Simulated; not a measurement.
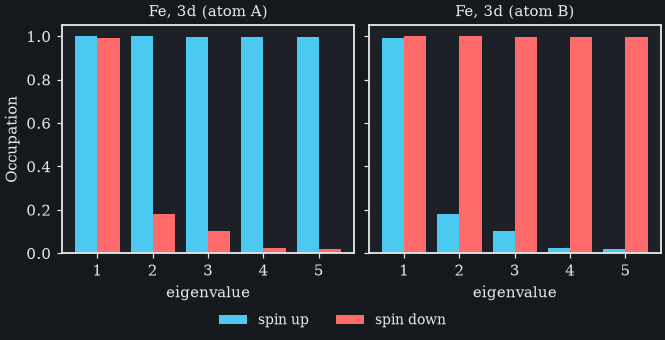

Eigenvalues of the local occupation matrix of the d shell, one panel for each unlike atom (Löwdin-orthogonalised atomic projectors). System: FeI₂, space group P-1, 6 atoms in the cell, FeI2 type. Method: DFT PBE+U, scalar-relativistic, plane waves, PAW, Ueff = 5 eV on Fe d, spin-polarised, 8×8×6 k mesh, Gaussian smearing of 0.05 eV.

Counting eigenvalues over 0.6 as filled, Fe (atom A) has 6 filled d states (d⁶), 5 up and 1 down, high spin; the eigenvalues sum to 6.3; Fe (atom B) has 6 filled d states (d⁶), 1 up and 5 down, high spin; the eigenvalues sum to 6.3. The small eigenvalues come from mixing with neighbours' orbitals.

Open shells can settle in several states, and this one need not be the lowest.

The PBE+U single point behind this (6 atoms in its input) needed 58 s of wall time on 4 threads of Intel Xeon 6975P-C (Granite Rapids), with a peak memory of 3.7 GiB. The host was shared, and the program was a development build.
